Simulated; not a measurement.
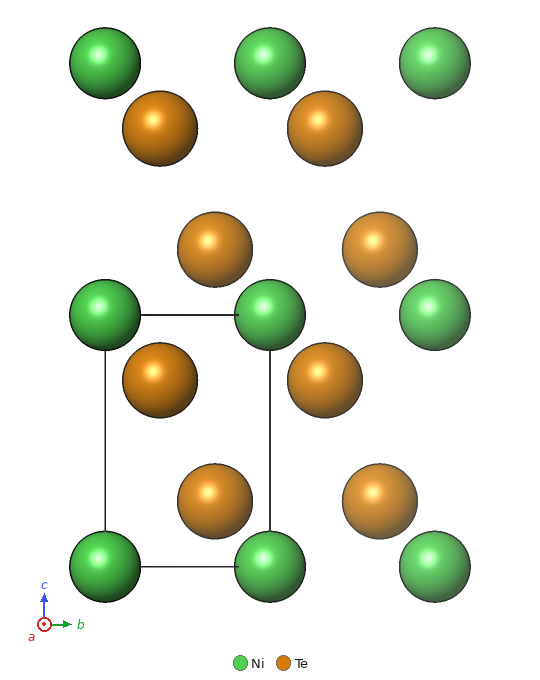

Projection along an edge of the hexagonal mesh, stacking direction c upwards. Every atom sits on one of the three columns of the mesh; call them A, B, C in the order in which they first turn up. The sequence starts with the first layer at or above the cell's origin.

NiTe₂ (space group P-3m1, No. 164). Coordinates: the geometry relaxed at fixed volume with the program, DFT PBE+D3(BJ), scalar-relativistic, plane waves, PAW.

Question: List the layers of one repeat.

Answer: Ni(A) – Te(B) – Te(C) (three layers in 5.04 Å).

Question: How are the Te layers alone stacked?

Answer: Te layers alone: BC, the hexagonal close-packed type.

Question: Which positions between or in the Te layers do the other atoms fill?

Answer: Ni: one octahedral site (per hexagonal cell). One of the two gaps between Te layers is empty, 2.42 Å wide.

Question: What short polytype symbol fits?

Answer: Polytype symbol 1T, the symbol of a layered MX2 polytype (number of slabs in the repeat and lattice).

Time and hardware: the PBE+D3(BJ) fixed-volume relaxation behind this (3 atoms in its input) needed 60 s of wall time on one thread of Arm Neoverse V1. The host was shared with other jobs. The program was a development build.
